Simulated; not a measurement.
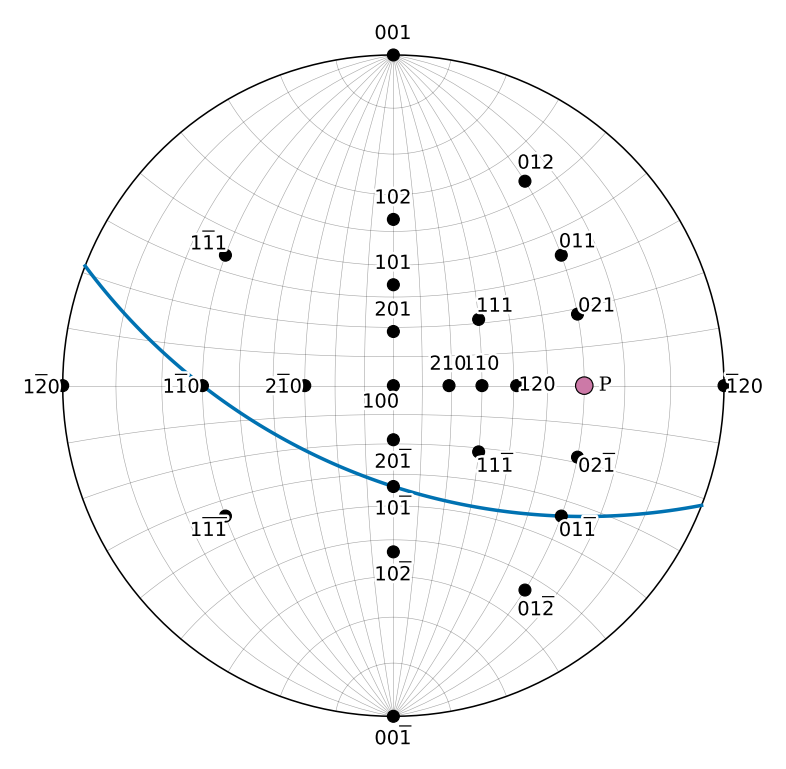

For SnAu, the end point of a relaxation with the program, DFT r2SCAN, scalar-relativistic, plane waves, PAW: stereographic projection of plane normals (upper hemisphere) centred on (1 0 0). Symmetry computed with spglib at a tolerance of 0.002 Å; standard conventional cell.

a = 4.355 Å, b = 4.355 Å, c = 5.607 Å, α = 90.00°, β = 90.00°, γ = 120.00°.

Index the pole marked P.

Answer. P is (0 1 0), in four indices (0 1 −1 0), 60.0° from the centre.

Which zone does the coloured great circle trace?

Answer. The zone [1 1 1]: its poles satisfy h + k + l = 0.

What is the angle between the normals of (1 −1 −1) and (2 −1 0), and what are their d_hkl = 1/|g|?

Answer. 44.1°; d = 3.130 Å and 2.178 Å.

Timing: a run of the r2SCAN cell relaxation behind this (4 atoms in its input) took 4.4 min of wall time on one thread of Arm Neoverse V1, with a peak memory of 0.75 GiB. The host was shared with other jobs. The program was a development build.
